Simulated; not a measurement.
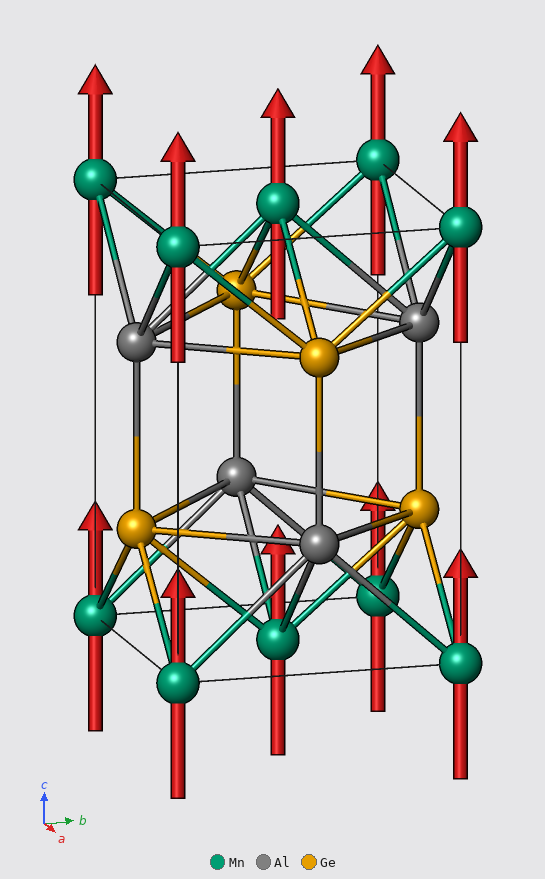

View slightly off an axis, drawn as a ball-and-stick model. The outline marks the simulation cell. Arrows are the site magnetic moments above 0.25 μB; longer means larger, and red and blue are up and down (without spin-orbit coupling the axis itself is arbitrary).

This is the state reached for MnAlGe. Level of theory: DFT PBEsol, scalar-relativistic, plane waves, PAW. Settings were plane waves up to 420 eV, the zone sampled with 10×10×6 points, Gaussian smearing of 0.1 eV, collinear spins.

Q: Which kind of magnetic order is this?

A: Ferromagnetic (within this cell). Site moments: 2 Mn +1.6 μB. The net spin moment of the whole cell is 3.4 μB.

Its origin is a structure based on an entry of the Crystallography Open Database. It was relaxed at fixed volume with DFT PBEsol, scalar-relativistic, plane waves, PAW.

At this level of theory the run's own cell isn't at rest (compressed, at 16 GPa), so its distances can differ from those at equilibrium, the more so the softer the solid, and its magnetic state may change on relaxation.

Timing: the PBEsol fixed-volume relaxation behind this (6 atoms in its input) took 5.2 min on one thread of Arm Neoverse N1, with a peak memory of 0.66 GiB. Launch command: `dft run input.yaml --threads 1 --pin off --max-ram 2560MiB --backend cpu --events-out ev --progress --plain --runs-dir out`. The host was shared, so the time is rough. The program was a development build.
